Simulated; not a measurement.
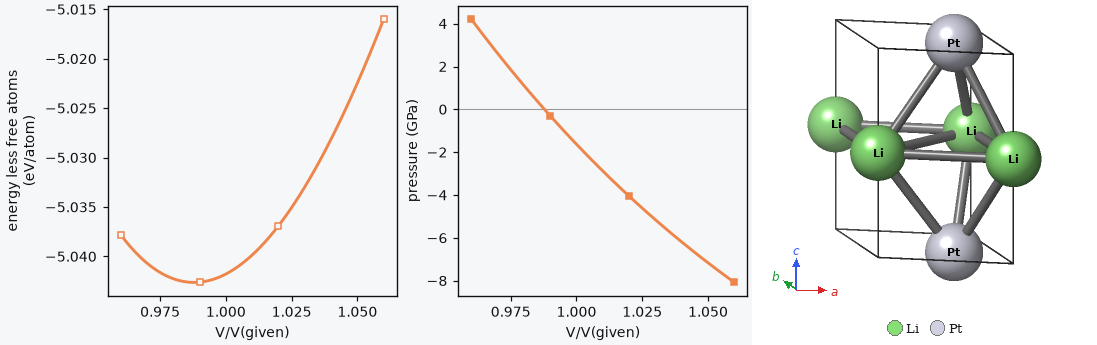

How it was computed, with an electronic-structure code: periodic Kohn-Sham DFT of a crystal at fixed atoms, scaled to the stated factor times the given cell; pressure positive in compression, energy less spherical unpolarised free atoms. Level: PBEsol.

- method: all-electron LAPW
- relativity: scalar
- k mesh: 17×17×10
- occupations: Fermi–Dirac
- smearing width: 0.03 eV
- basis error target: 0.5 (meV/atom)
- nucleus: Gaussian

The given structure:
```cif
data_structure
_symmetry_space_group_name_H-M 'P 1'
_symmetry_Int_Tables_number 1
_cell_length_a 2.7280
_cell_length_b 2.7280
_cell_length_c 4.2260
_cell_angle_alpha 90.000
_cell_angle_beta 90.000
_cell_angle_gamma 120.000
_cell_volume 27.24
loop_
_atom_site_label
_atom_site_type_symbol
_atom_site_fract_x
_atom_site_fract_y
_atom_site_fract_z
_atom_site_occupancy
Li1 Li 0.00000 0.00000 0.50000 1
Pt1 Pt 0.66667 0.33333 0.00000 1
```

Energy less free atoms and pressure against V/V(given) for LiPt, space group P-6m2 (No. 187). The conventional cell is drawn beside the plot.

V(given) is 13.62 Å³/atom.

The energy less free atoms is −5.0378 eV/atom at V/V(given) 0.96 and −5.0160 eV/atom at 1.06; the lowest computed point is at V/V(given) 0.99 (−5.0426 eV/atom), and no other minimum shows among the points. The pressure falls from 4.2 GPa at V/V(given) 0.96 to −8.1 GPa at 1.06, and changes sign near 0.99.

Keep in mind: no spin-orbit coupling on heavy atoms; the atomic fractions, and in a volume scan the shape, are frozen while scaling, which makes layered, chain and framework solids too stiff.

Run times: 4 timed runs behind this (inputs of 2 atoms) took 84 to 88 s of wall time each, on one thread of Arm Neoverse V2. Launch command: `dft run input.yaml --threads 1 --pin off --max-ram 3072MiB --backend cpu --events-out ev --progress --plain --runs-dir out`. The hosts were shared with other jobs. The program was a development build.
